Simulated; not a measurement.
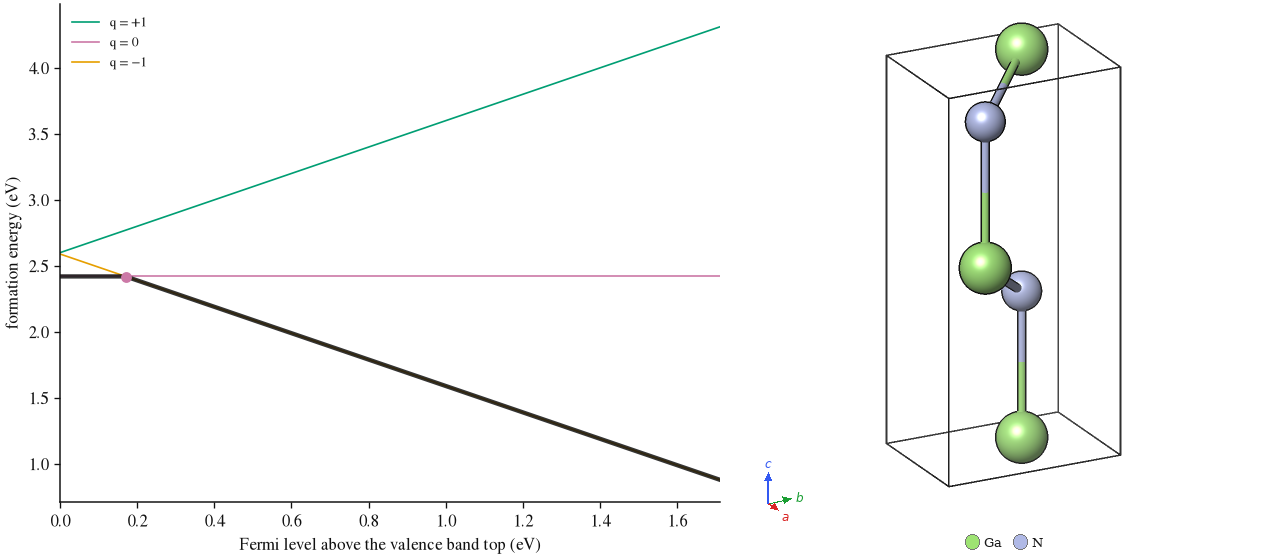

The picture above shows the formation energy of each charge state against the Fermi level for substitution (removed Ga, added Zn) in GaN. The thick line follows the lowest charge state; the axis spans the host's computed gap. The cell is drawn beside the plot.

Structure:
```yaml
crystal:
  lattice:
    - [3.21840, 0.00000, 0.00000]
    - [-1.60920, 2.78720, 0.00000]
    - [0.00000, 0.00000, 5.24320]
  atoms:
    - { symbol: Ga, position: [0.66667, 0.33333, 0.49910] }
    - { symbol: Ga, position: [0.33333, 0.66667, 0.99910] }
    - { symbol: N, position: [0.66667, 0.33333, 0.87590] }
    - { symbol: N, position: [0.33333, 0.66667, 0.37590] }
```

Calculation: charge states of a point defect in a periodic supercell, each relaxed, energies over the elements' standard states with the Fermi level at the host's valence band top, point-charge and potential alignment terms added, no band filling term, levels over that top; plane waves with PAW datasets; energies extrapolated to zero smearing. Level: PBE, allowed.

```tsv
setting	value
host atoms in supercell	48
wave cutoff	420 eV
k mesh	2×2×2
occupations	Gaussian
smearing width	0.01 eV
k shift	(0.5, 0.5, 0.5) (mesh steps)
start displacement	0 Å
defect kind	substitution
removed element	Ga
added element	Zn
defect place	(0.6667, 0.3333, 0.4991) (fraction of the host cell vector)
host gap	1.71 eV
static dielectric xx yy zz	(10.49, 10.49, 11.69)
```

Question: Where do the charge transition levels lie?

Answer: The stable charge changes at 0.17 eV (0/−1) above the valence band top.

Question: Which charge is stable in p-type, intrinsic and n-type conditions?

Answer: Of the charges run, the lowest is 0 at the valence band top, −1 at mid-gap and −1 at the conduction band bottom, 1.71 eV higher.

Question: What is the formation energy at mid-gap?

Answer: With the Fermi level at mid-gap the formation energy is 1.7 eV against the elements' standard states.

Keep in mind: charged cell in a neutralising background; coarse k mesh; narrow smearing for a metal; small supercell; symmetry that the supercell leaves at the site kept.

Wall times with 48 atoms in the input: PBE single point, 13 s; PBE relaxation (3 runs), 1.7 to 4.2 min each. They ran on 4 threads of Arm Neoverse V1. Launch command: `dft run input.yaml --threads 4 --pin off --max-ram 6144MiB --backend cpu --events-out ev --progress --plain --runs-dir out`. The times give a sense of scale, and aren't a controlled comparison. The machines were shared, so the times are rough. The program was a development build.
